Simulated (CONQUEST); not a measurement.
**Au: 7 runs along one coordinate**

System: Au (2 atoms in the cell).
Method: Kohn-Sham DFT of a periodic cell, LDA, PseudoDojo NC LDA, no spin polarisation (CONQUEST 1.3).

The 7 runs differ only in the geometry, by an even scaling of the cell at fixed fractional positions. The structure derives from an entry of the Crystallography Open Database.

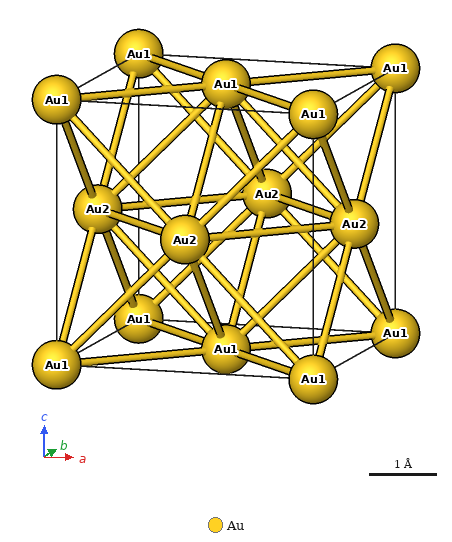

Figure 1. The structure of run 4 (ball-and-stick view of the cell 2 times as large as that of the calculation, set on its symmetry axes, seen slightly off an axis; atoms are numbered from 1 in the order of the input).

**Input of run 4**
```
IO.Title Au
IO.Coordinates coords.dat
IO.FractionalAtomicCoords T
IO.Iprint 2
IO.Iprint_init 1
General.NumberOfSpecies 1
General.PseudopotentialType hamann
AtomMove.TypeOfRun static
AtomMove.FullStress T
Grid.PointsAlongX 32
Grid.PointsAlongY 32
Grid.PointsAlongZ 40
DM.SolutionMethod diagon
Diag.MPMesh T
Diag.GammaCentred T
Diag.MPMeshX 9
Diag.MPMeshY 9
Diag.MPMeshZ 7
Diag.kT 0.00183747
minE.SCTolerance 1e-6
SC.MaxIters 100
IO.AtomChargeOutput T
%block ChemicalSpeciesLabel
1 196.970 Au
%endblock
```

Command:
```bash
Conquest
```

Lattice vectors (Å) and fractional positions of run 4:
```
   2.877925    0.000000    0.000000
   0.000000    2.877925    0.000000
   0.000000    0.000000    4.070000
Au  0.000000  0.000000  0.000000
Au  0.500000  0.500000  0.500000
```

Run 2 has the same physical settings and fractional positions; its lattice vectors (Å) are:
```
   2.839029    0.000000    0.000000
   0.000000    2.839029    0.000000
   0.000000    0.000000    4.014993
```

**Results, with one run withheld**

| run | volume per atom (Å³) | free energy per atom, from the lowest run given (meV) | pressure (GPa) |
| --- | --- | --- | --- |
| 1 | 15.843 | 25.91 | 11.28 |
| 2 | 16.181 | ? | ? |
| 3 | 16.518 | 0.00 | 1.11 |
| 4 | 16.855 | 1.00 | −2.06 |
| 5 | 17.192 | 8.60 | −5.35 |
| 6 | 17.529 | 23.27 | −8.48 |
| 7 | 17.866 | 44.01 | −10.99 |

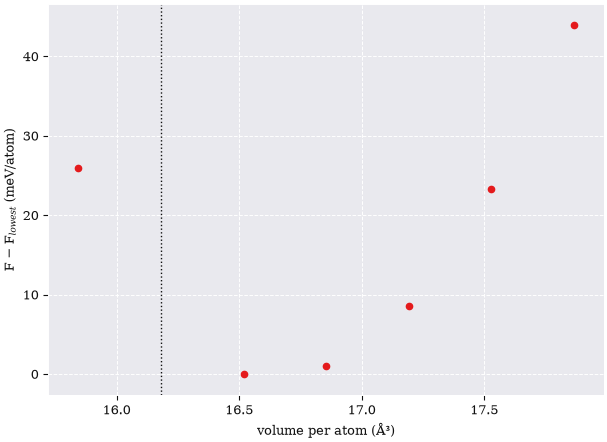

Figure 2. Free energy per atom of the runs given; the dotted line marks run 2.

Fit the runs given and predict run 2.

A cubic polynomial in V^(−2/3) (the Birch–Murnaghan form), fitted to the 6 runs given, misses them by at most 0.32 meV per atom. With x = V^(−2/3) − 0.15158 Å⁻², it reads F = 2.1202 − 3171 x + 9.2712e+05 x² + 3.0843e+06 x³ (meV per atom). At run 2 it gives 8.21 meV per atom, and the run itself gives 7.23. The slope of the fit gives a pressure −dF/dV of 6.00 GPa there, and the run prints 6.37 GPa. The two needn't agree exactly: the fit is approximate, and the printed stress carries an error of its own. The fit has its minimum at 16.664 Å³ per atom, where V d²F/dV² gives 189 GPa: the bulk modulus at this level, since symmetry fixes the shape and the positions.

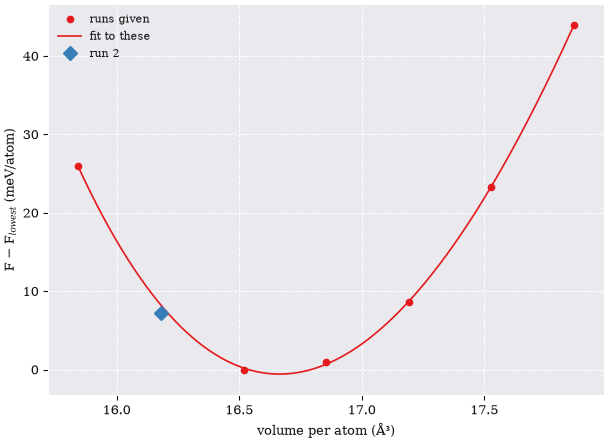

Figure 3. The fit and the withheld run.

**Some lines of the output (run 2)**
```
[...]
      Using Fermi-Dirac smearing
          Free Energy (E-TS)               :      -295.115104919957389 Ha
          DFT Total Energy                 :      -295.059101469600080 Ha
          Free Energy (E-TS)               :      -295.087676472266253 Ha
          DFT Total Energy                 :      -295.087053702139883 Ha
          Free Energy (E-TS)               :      -295.087397603807858 Ha
          DFT Total Energy                 :      -295.087098014572916 Ha
          Free Energy (E-TS)               :      -295.087331770290007 Ha
          DFT Total Energy                 :      -295.087104455187841 Ha
          Free Energy (E-TS)               :      -295.087331867738726 Ha
          DFT Total Energy                 :      -295.087104580840162 Ha
      | Free Energy as E-TS      =      -295.087331867738726 Ha
      |* DFT total energy        =      -295.087104580840162 Ha
    force: Average pressure:      6.36542980 GPa
```

Notes: Spin–orbit coupling is left out, which matters for Au. With a small basis of atomic orbitals these values can differ much from converged plane-wave results.

Cost: 7 timed runs behind this (LDA equation of state) needed 25 to 33 s of wall time each (median 33 s), on one thread of AMD EPYC 9R45 (Zen 5). The hosts were shared with other jobs.
